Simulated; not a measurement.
System: Al2O3.

Input

```
crystal:
  lattice:
    - [2.9963160491, 0.0, 0.0]
    - [-1.4981580246, 2.5948858163, 0.0]
    - [0.0, 0.0, 7.4489467441]
  atoms:
    - { symbol: Al, position: [0.0, 0.0, 0.2752945179] }
    - { symbol: Al, position: [0.0, 0.0, 0.7247054821] }
    - { symbol: O, position: [0.3211812053, 0.6423624105, 0.1982518809] }
    - { symbol: O, position: [0.6666666667, 0.3333333333, 0.8046630842] }
    - { symbol: O, position: [0.0, 0.0, 0.5] }
basis:
  ecutwfc: 420
kpoints:
  mp_grid: { grid: [12, 12, 4] }
hamiltonian:
  xc: pbe
  dispersion: d3bj
scf:
  occupations: { method: gaussian, width: 0.05 }
output:
  forces: true
  stress: true
  eigenvalues: true
  write_density: true
  write_potential: true
  elf: true
  volumetric_format: npy
```

Launched as:

```sh
dft run input.yaml --threads 1 --pin off --max-ram 2560MiB --backend cpu --events-out ev --progress --plain --runs-dir out
```

Below, planes, directions and counts refer to the conventional cell (a = 5.19 Å, b = 3.00 Å, c = 7.45 Å, α = 90.00°, β = 90.00°, γ = 90.00°).

Space group Cm; a structure from a database of computed crystals, not necessarily the ambient phase; changed on purpose from its base cell (atom 3 (O) moved +0.067 A towards its neighbour atom 1 (Al) at 1.830 A); not relaxed (largest force 1.1 eV/Å).

All numbers below come from an electronic-structure code, DFT PBE+D3(BJ), scalar-relativistic, plane waves, PAW.

**Predict the valence pseudo-density and electron localisation function between the atoms.**

Al–O (1.67 Å): ρ is about 0.91 e/Å³ halfway; the ELF peaks at about 0.85 in the valence shell of O, 0.6 Å from its nucleus, and is about 0.80 at the midpoint.
Al–O (1.76 Å): ρ at the midpoint is about 0.78 e/Å³; the ELF peaks at about 0.85 in the valence shell of O, 0.7 Å from its nucleus, and is about 0.85 at the midpoint.
Al–O (1.83 Å): ρ at the midpoint is about 0.68 e/Å³; the ELF peaks at about 0.85 in the valence shell of O, 0.7 Å from its nucleus, and is about 0.80 at the midpoint.

**Does the calculation give a band gap?**

It is gapped, with a Kohn–Sham gap of 2.4 eV on the k-point mesh (the band edges may lie off the mesh, which would make the gap smaller).

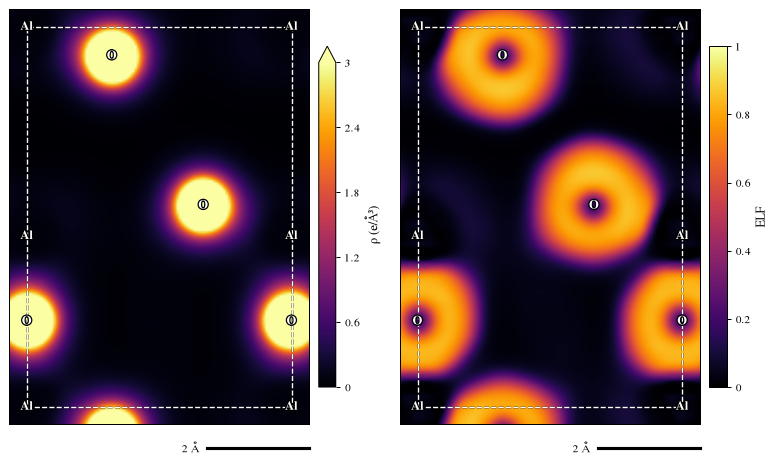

Computed valence pseudo-density and electron localisation function on the (010) plane of the conventional cell, in this order. 

In a PAW calculation such maps are meaningful between the atoms, not at the nuclei.

The PBE+D3(BJ) single point behind this (5 atoms in its input) took 19 s (wall time) on one thread of Arm Neoverse V2, with a peak memory of 0.42 GiB. The host was shared, and the program was a development build.
